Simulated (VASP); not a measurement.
Input

```
SYSTEM = AlN
ALGO     = Normal         ! electronic algorithm
DIPOL    = 0.5 0.5 0.500
EDIFF    = 1E-7           ! SCF threshold, eV
ENCUT    = 520            ! plane-wave cutoff, eV
IDIPOL   = 3            
ISIF     = 2              ! what is computed and relaxed
ISMEAR   = 0              ! smearing method
KPAR     = 8            
LASPH    = .TRUE.         ! aspherical terms in the spheres
LCHARG   = .TRUE.         ! write CHGCAR
LDIPOL   = .TRUE.       
LREAL    = .FALSE.        ! projectors in reciprocal space
LVACPOTAV= .TRUE.       
LVHAR    = .TRUE.       
LWAVE    = .FALSE.        ! write WAVECAR
NELM     = 60             ! most SCF steps
PREC     = Accurate       ! precision mode
SIGMA    = 0.05           ! smearing width, eV
```

Command:

```sh
cat potpaw_LDA.64/Al/POTCAR potpaw_LDA.64/N/POTCAR > POTCAR
mpirun -np 8 vasp_std > vasp.out
```

Not relaxed (largest force 0.3 eV/Å).

Method: Kohn-Sham DFT of a periodic cell, LDA, VASP PAW LDA potentials, recommended in VASP.

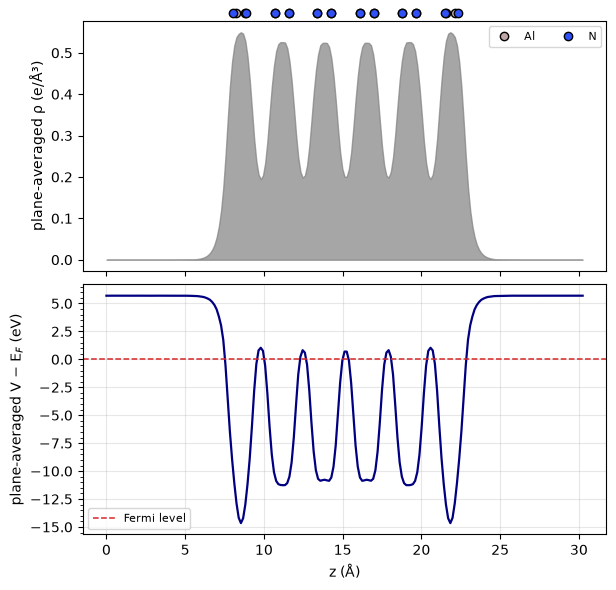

AlN (slab). Plane average of the electrostatic potential energy of an electron and of the valence electron density across the slab. Circles mark the heights of the atoms.

### How far above the Fermi level of the calculation is the vacuum level?

5.7 eV. The slab has a gap, so where the Fermi level lies in it, or at its edge, is a convention, and this isn't a work function in the metallic sense.

### What are the slab's thickness and the vacuum gap?

The outermost nuclei are 14.3 Å apart, in 12 atomic planes; the rest of the cell's height, 16.1 Å, is vacuum.

Timing: the VASP run behind this needed 3.5 min of wall time on 8 MPI ranks of Intel Xeon 6975P-C (Granite Rapids). The host was shared, so the time is rough.
